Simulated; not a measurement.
# FeSe: the cost of one run

Program: an electronic-structure code. Level of theory: DFT PBE, scalar-relativistic, plane waves, PAW. These are calculated values, not measurements.

### Step 1. The system as given

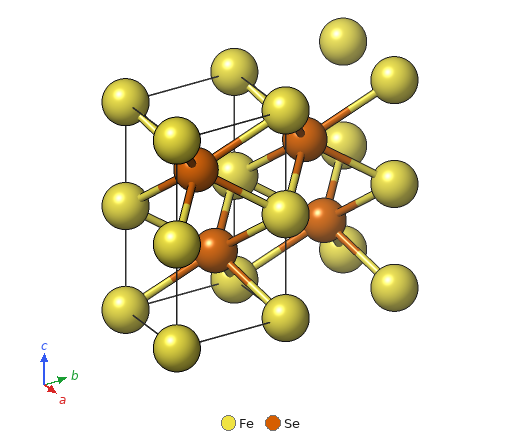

The starting structure, seen slightly off an axis (iron yellow, selenium orange). 1×2×1 cells are drawn. Atoms on the faces are drawn again on the opposite ones.

Coordinates:

```
CELL_PARAMETERS angstrom
3.82731 0.00000 0.00000
-1.91365 3.31455 0.00000
0.00000 0.00000 5.01756
ATOMIC_POSITIONS crystal
Fe 0.00000 0.00000 0.00000
Fe 0.00000 0.00000 0.50000
Se 0.33333 0.66667 0.25000
Se 0.66667 0.33333 0.75000
```

This cell was relaxed beforehand with the same method: volume 15.91 Å³/atom, gap on the mesh none (metal), site moments up to 2.3 μB.

### Step 2. Volume × 0.97

Input file input.yaml:

```yaml
crystal:
  lattice:
    - [3.7886457203, 0.0, 0.0]
    - [-1.8943228602, 3.2810634397, 0.0]
    - [0.0, 0.0, 4.9668733347]
  atoms:
    - { symbol: Fe, position: [0.0, 0.0, 0.0], spin: 2.49 }
    - { symbol: Fe, position: [0.0, 0.0, 0.5], spin: 2.49 }
    - { symbol: Se, position: [0.3333333333, 0.6666666667, 0.25] }
    - { symbol: Se, position: [0.6666666667, 0.3333333333, 0.75] }
basis:
  ecutwfc: 420
kpoints:
  mp_grid: { grid: [15, 15, 8] }
hamiltonian:
  xc: pbe
scf:
  occupations: { method: gaussian, width: 0.1 }
output:
  forces: true
  stress: true
  eigenvalues: true
  populations: true
magnetization:
  spin_polarized: true
relax:
  adjacent_minimum: "off"
  f_tol: 0.01
  max_steps: 30
  cell: { stress_tol: 0.1, fix: [volume] }
```

Run with:

```console
$ dft run input.yaml --threads 1 --pin off --max-ram 2560MiB --backend cpu --events-out ev --progress --plain --runs-dir out
```

Q: Estimate wall time and peak memory on 1 thread of Arm Neoverse V1, shared host.

About 1.8 min, with a peak of 0.75 GiB.
